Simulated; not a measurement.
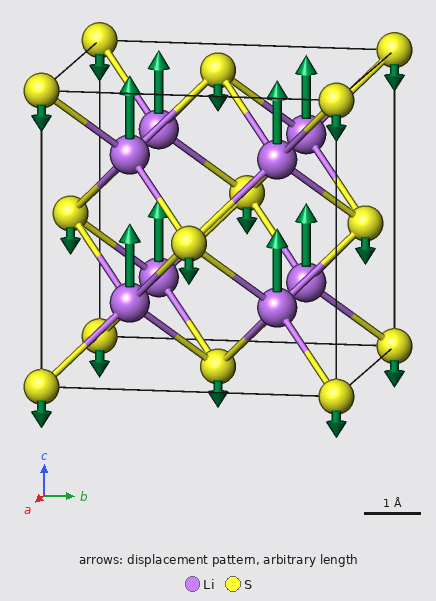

The lowest optical mode of crystalline Li₂S relaxed at 7 GPa, space group Fm-3m (No. 225), at the zone centre. Displacements are drawn as green arrows; their common scale and sign are arbitrary. The picture is a ball-and-stick view of the conventional cell (4 times the calculation's cell), seen slightly off an axis. Lengths and directions refer to the drawn axes.

Computed with an electronic-structure code, DFT PBE, scalar-relativistic, plane waves, PAW. (plane-wave cutoff 420 eV; k-point mesh 8 × 8 × 8; occupations fixed; target pressure 7 GPa; no spin polarisation)

Frequencies are those without the non-analytic (LO–TO) term.

**Is this crystal at a minimum with respect to the drawn distortion?**

Yes: this softest mode has a real frequency, and so have all others here. That speaks for this wave vector alone: the rest of the zone isn't judged here. This is the T₁u mode (triply degenerate; one member of the set is drawn) at 49.8 meV, the lowest optical level, infrared-active by symmetry. The Li sublattice moves against the S sublattice, along c; the kinetic energy is shared as Li 70 %, S 30 %. Its infrared intensity is 23 (D/Å)²/amu for the set. The value is the transverse one; the longitudinal partner lies at 512 cm⁻¹.

Timing: the PBE phonon run behind this took 56 s on one thread (processor not recorded). The command was `dft run input.yaml --threads 1 --pin off --max-ram 1228MiB --backend cpu --events-out ev --progress --plain --runs-dir out`. The program was a development build.
